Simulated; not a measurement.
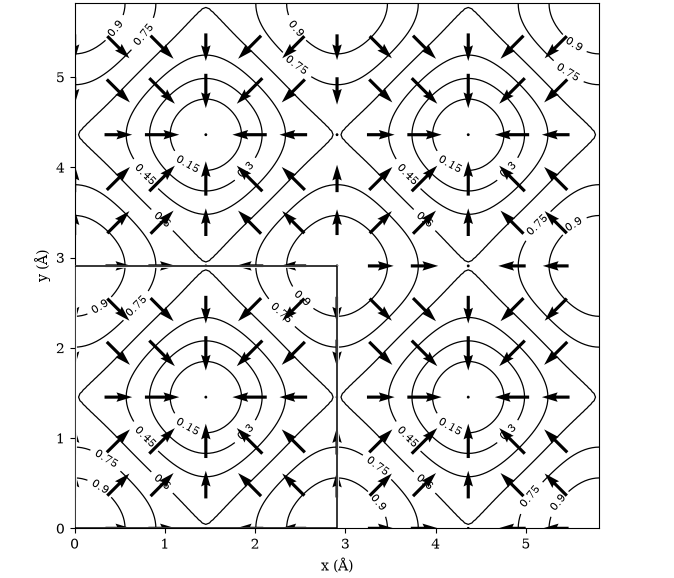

Energy landscape of Si on a Ti(100) slab cut from the Fm-3m phase, its upper half relaxed before the scan (3 atoms of substrate and one adsorbate in a 1 × 1 cell). 
- Si is moved over the surface cell; relaxed at each place: the height of the adsorbate's atoms; substrate rigid; the origin of the map has the adsorbate above Ti3.
- Places are given modulo a cell vector. The map is drawn in real space over the plane of the surface.
- The grid has 6 × 6 points; 10 points were computed and 26 follow by symmetry.
- Energies are in eV, from the lowest grid point.
- With one adsorbate in each 1 × 1 cell, its nearest image is 2.9 Å away, so neighbouring adsorbates interact.
- Method: DFT PBE, scalar-relativistic, plane waves, PAW. Settings: cutoff 420 eV, k-mesh 9×9×1, gaussian smearing 0.1 eV, no spin polarisation.

The picture shows contour lines labelled in eV, arrows along the force (downhill), their lengths compressed, the outline of one cell of the 2 × 2 shown. Between grid points the surface is interpolated. 

**Describe this landscape.**

The lowest grid point is at a fourfold hollow over a second-layer Ti atom, (3/6, 3/6) of the cell vectors. It is the only kind of minimum in the scanned range. The highest grid point, the top site over a surface Ti atom, (0/6, 0/6) of the cell vectors, lies 1.03 eV above the lowest. On the interpolated surface the easiest way out of the lowest well to its copy in the next cell or period passes a barrier of about 0.6 eV. At the lowest point the adsorbate has 4 Ti at 2.75 Å as nearest neighbours, at the highest 1 Ti at 2.68 Å. Its relaxed height above the top atom is 1.83 Å at the lowest and 2.68 Å at the highest point.

Each point was launched as `dft run input.yaml --threads 1 --pin off --max-ram 3072MiB --backend cpu --events-out ev --progress --plain --runs-dir out`. Time for the 10 points that were run: 6.4 min on 1 thread of Arm Neoverse V1, with other jobs on the host.

PAW datasets: the set soft_1.
